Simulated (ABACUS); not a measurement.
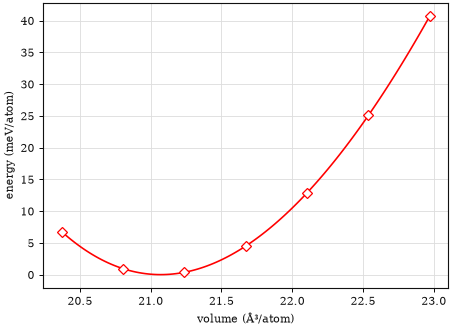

The figure shows the energy against volume.

Calculation (ABACUS 3.10.1): DFT in plane waves or numerical atomic orbitals with pseudopotentials, no spin polarisation; energies at scaled volumes of the given cell, shape and fractions fixed, counted from the fit's minimum, third-order Birch-Murnaghan fit. Level: PBEsol.

For which of these solids was it computed?
A. Ge, Fd-3m (No. 227)
B. CdS, P3m1 (No. 156)
C. TiSe₂, P-3m1 (No. 164)

C, TiSe₂: energy from 0.36 meV/atom to 40.72 meV/atom, V0 21.07 Å³/atom, B0 88.2 GPa. The others give: CdS, energy from 1.31 meV/atom to 37.31 meV/atom, V0 43.95 Å³/atom, B0 32.2 GPa; Ge, energy from 0.47 meV/atom to 25.78 meV/atom, V0 22.86 Å³/atom, B0 66.1 GPa.

For CdS, limits of the calculation: home made orbitals; the atomic fractions, and in a volume scan the shape, are frozen while scaling, which makes layered, chain and framework solids too stiff.

For TiSe₂, limits of the calculation: the atomic fractions, and in a volume scan the shape, are frozen while scaling, which makes layered, chain and framework solids too stiff.

Timing: 21 timed runs behind this (PBEsol equation of state; inputs of 2 to 3 atoms) took 4.7 s to 3 min of wall time each (median 13 s), on 4 MPI ranks of various Intel Xeon processors. Launch command: `OMP_NUM_THREADS=1 mpirun -np 4 abacus > log`. The hosts were shared with other jobs.
